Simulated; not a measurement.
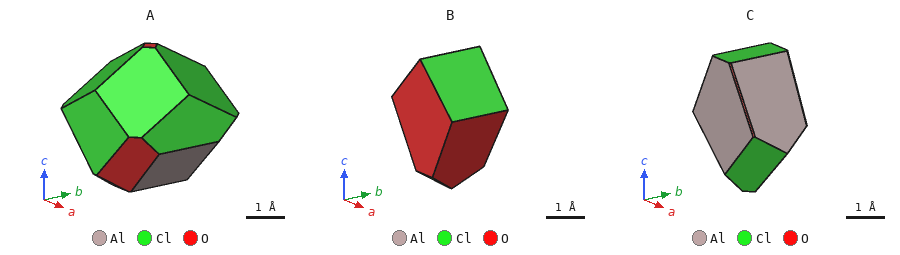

Computed Voronoi cells of the 3 sites of this structure, drawn to one scale and in one orientation; each face has the colour of the neighbour behind it.

AlClO, space group Pmmn:1 (No. 59), a = 3.610 Å, b = 3.620 Å, c = 7.670 Å, α = 90.00°, β = 90.00°, γ = 90.00°

```tsv
site	Wyckoff	x	y	z
Al	2b	0.0000	0.5000	0.0700
Cl	2a	0.5000	0.5000	0.3000
O	2a	0.5000	0.5000	0.9400
```

Source: a calculation's input that goes back to an entry of the Crystallography Open Database (an earlier step may have relaxed or displaced it).

Which cell belongs to which site?

A is Cl (17 faces above 1 % of the solid angle, 28.5 Å³, facing Cl 50 %, Al 26 %, O 24 %); B is Al (8 faces above 1 % of the solid angle, 9.8 Å³, mostly facing O); C is O (9 faces above 1 % of the solid angle, 11.9 Å³, mostly facing Al).

Cost: the calculation behind this (6 atoms in its input) took 1.7 min of wall time on 2 threads (processor not recorded). The program was a development build.
